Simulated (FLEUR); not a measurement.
System: ZnS, space group P6_3mc (No. 186).

The given structure:
```xyz
4
Lattice="3.8110 0.0000 0.0000 -1.9055 3.3004 0.0000 0.0000 0.0000 6.2340" Properties=species:S:1:pos:R:3 pbc="T T T"
Zn    1.9055    1.1001    3.1170
Zn    0.0000    2.2003    0.0000
S     1.9055    1.1001    5.5171
S     0.0000    2.2003    2.4001
```

Computed with FLEUR MaX-R8.1 (later development tree): all-electron LAPW DFT, no spin polarisation; energies at scaled volumes of the given cell, shape and fractions fixed, counted from the fit's minimum, third-order Birch-Murnaghan fit. Level: PBEsol.

k mesh 8×8×5; occupations Fermi–Dirac; smearing width 0.05 eV; potentials all electron; program settings basis FLAPW, kmax 5.33 1/bohr.

What does the calculation give for the energy against volume? The volume takes the values 18.43, 18.82, 19.21, 19.60, 19.99, 20.39, 20.78 Å³/atom.

A third-order Birch–Murnaghan fit gives V0 = 19.27 Å³/atom, B0 = 78.3 GPa and B′ = 4.5. The energy is 9.85 meV/atom at volume 18.43 Å³/atom and 25.07 meV/atom at 20.78 Å³/atom; the lowest computed point is at volume 19.21 Å³/atom (0.05 meV/atom), and no other minimum shows.

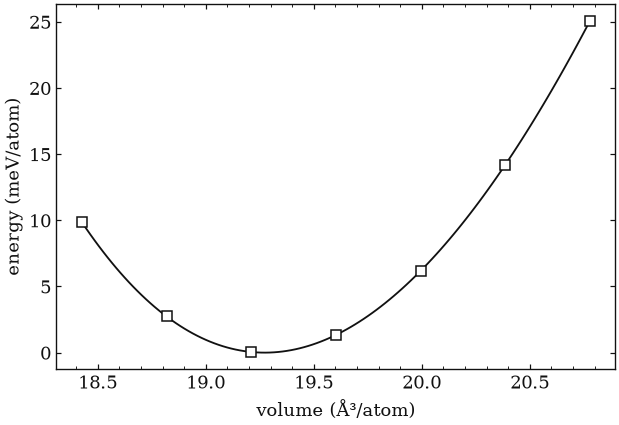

Caveats: the atomic fractions, and in a volume scan the shape, are frozen while scaling, which makes layered, chain and framework solids too stiff.
